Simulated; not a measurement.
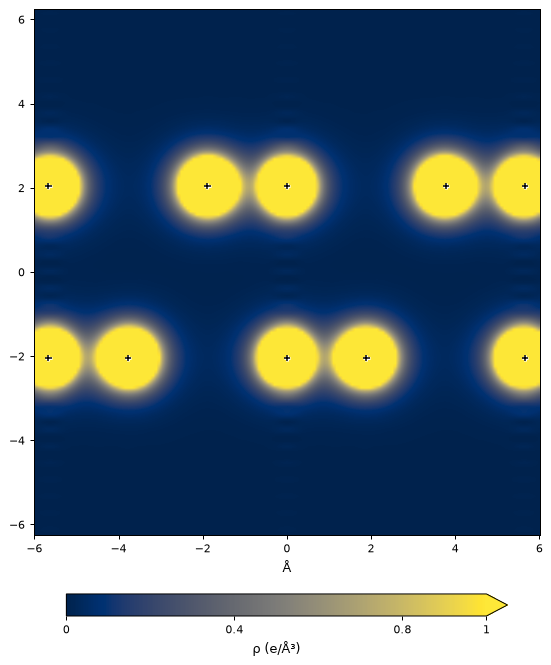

The valence pseudo-density on a plane through atoms (crosses mark nuclei in the plane).

Method: DFT PBE+D3(BJ), scalar-relativistic, plane waves, PAW.

Candidates:
A. MnCl₂ (slab), a = 3.66 Å, b = 3.66 Å, c = 23.10 Å, α = 90.00°, β = 90.00°, γ = 120.00°. The program warned that a starting moment wasn't kept; spin-polarised.
B. ZnO (slab), a = 3.27 Å, b = 3.27 Å, c = 17.50 Å, α = 90.00°, β = 90.00°, γ = 120.00°. 

### Which candidate gave the map?

Candidate B: ZnO on the (110) plane of the calculation cell, a cut from vacuum to vacuum, which holds Zn and O. Zn–O (1.89 Å): the density is about 0.73 e/Å³ at the midpoint.

Of two timed runs behind this, the shorter took 2.3 s of wall time and the longer 2.5 min, on one thread of Intel Xeon 6975P-C (Granite Rapids). Shared hosts; development build.
